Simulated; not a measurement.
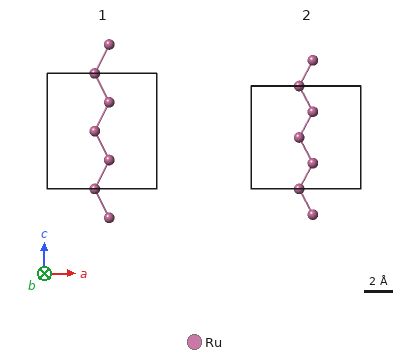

Two geometries of a wire of composition Ru, drawn at one scale. One is the start of a relaxation, the other its converged end. Style: ball-and-stick. Shown: the 2 repeat of the cell, with the vacuum cut short, along the b axis.

These are results of DFT PBEsol, scalar-relativistic, plane waves, PAW, not measurements. Settings: plane-wave cutoff 420 eV; k-point mesh 1 × 1 × 15; occupations gaussian; smearing width 0.05 eV; collinear spin; cell relaxed at fixed a, b, alpha, beta, gamma; force threshold 0.01 eV/Å; at most 45 steps.

Question: Which of the two is the end point?

Answer: Structure 2 is the relaxed one. Case: zigzag chain of atoms. The largest moves relative to the structure's centre, 0.027 Å, are those of Ru atoms. Along the periodic axis the drawn cell goes c 8.530 → 7.595 Å (−11.0 %). Near-neighbour distances that change, for instance: Ru–Ru 2.384 → 2.152 Å. Bond angles that change, for instance: Ru–Ru–Ru 126.9° → 123.8°. The energy falls by 1.002 eV per cell of the calculation in 6 accepted moves (8 points after the start). Largest force component: 2.7 eV/Å at the start, 0.0046 eV/Å at the end. The line search rejected the trial step at point 6 of the run, counted from 0. At 1 point the geometry stayed and the basis and grid were re-selected for the new cell (energy shift of 2.3 meV per cell of the calculation at most each time). The program noted that the starting moments weren't kept.

Limits of the set-up: the k-point mesh may be coarse for a cell with partly filled bands.

Time and hardware: a run of the PBEsol cell relaxation behind this (2 atoms in its input) took 2.1 min on 2 threads of Arm Neoverse N1, with a peak memory of 0.61 GiB. The command was `dft run input.yaml --threads 2 --pin off --max-ram 5120MiB --backend cpu --events-out ev --progress --plain --runs-dir out`. The host was shared, and the program was a development build.
